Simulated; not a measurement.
A periodic structure is given below.

```yaml
crystal:
  lattice:
    - [6.14636, 0.00000, 0.00000]
    - [0.00000, 8.92736, 0.00000]
    - [-3.00593, 0.00000, 4.88856]
  atoms:
    - { symbol: Zr, position: [0.50000, 0.68274, 0.50000] }
    - { symbol: Zr, position: [0.00000, 0.81726, 0.50000] }
    - { symbol: Zr, position: [0.00000, 0.00000, 0.00000] }
    - { symbol: O, position: [0.67335, 0.50000, 0.76921] }
    - { symbol: O, position: [0.70387, 0.67046, 0.28662] }
    - { symbol: O, position: [0.79613, 0.17046, 0.71338] }
    - { symbol: O, position: [0.79613, 0.82954, 0.71338] }
    - { symbol: O, position: [0.70387, 0.32954, 0.28662] }
    - { symbol: O, position: [0.82665, 0.00000, 0.23079] }
    - { symbol: Zr, position: [0.00000, 0.18274, 0.50000] }
    - { symbol: Zr, position: [0.50000, 0.31726, 0.50000] }
    - { symbol: Zr, position: [0.50000, 0.50000, 0.00000] }
    - { symbol: O, position: [0.17335, 0.00000, 0.76921] }
    - { symbol: O, position: [0.20387, 0.17046, 0.28662] }
    - { symbol: O, position: [0.29613, 0.67046, 0.71338] }
    - { symbol: O, position: [0.29613, 0.32954, 0.71338] }
    - { symbol: O, position: [0.20387, 0.82954, 0.28662] }
    - { symbol: O, position: [0.32665, 0.50000, 0.23079] }
```

> Characterise the structure given above.

Its composition is ZrO2. Its lattice is base-centred monoclinic, its space group C2/m (No. 12). Cell content 6 Zr, 12 O; Z = 6. Zr bonds to six O at 2.05 to 2.17 Å. Each O has three Zr at 2.05 to 2.17 Å. Some metal-metal contacts may not be counted. The bonds build a three-dimensional framework.

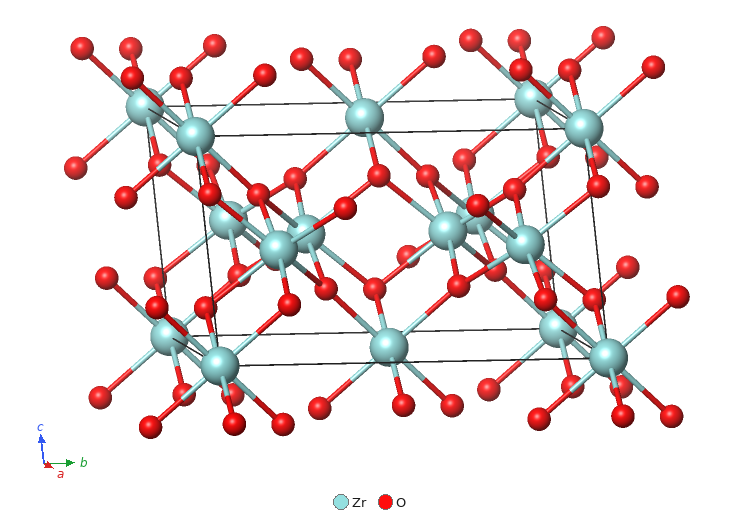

Drawn in the ball-and-stick manner and seen slightly off an axis. Lines trace the edges of the conventional unit cell. Some neighbours outside the box are added. Colours: zirconium light teal, oxygen red.

It goes back to a structure listed in the Materials Project. Earlier steps of the study may have refined or changed the cell and positions. The program was used for an electronic-structure calculation on it.

The r2SCAN single point behind this (9 atoms in its input) took 56 s of wall time on 2 threads of Intel Xeon Platinum 8259CL (Skylake/Cascade Lake), with a peak memory of 1.1 GiB. Launch command: `dft run input.yaml --threads 2 --pin off --max-ram 5120MiB --backend cpu --events-out ev --progress --plain --runs-dir out`. The host was shared with other jobs. The program was a development build.
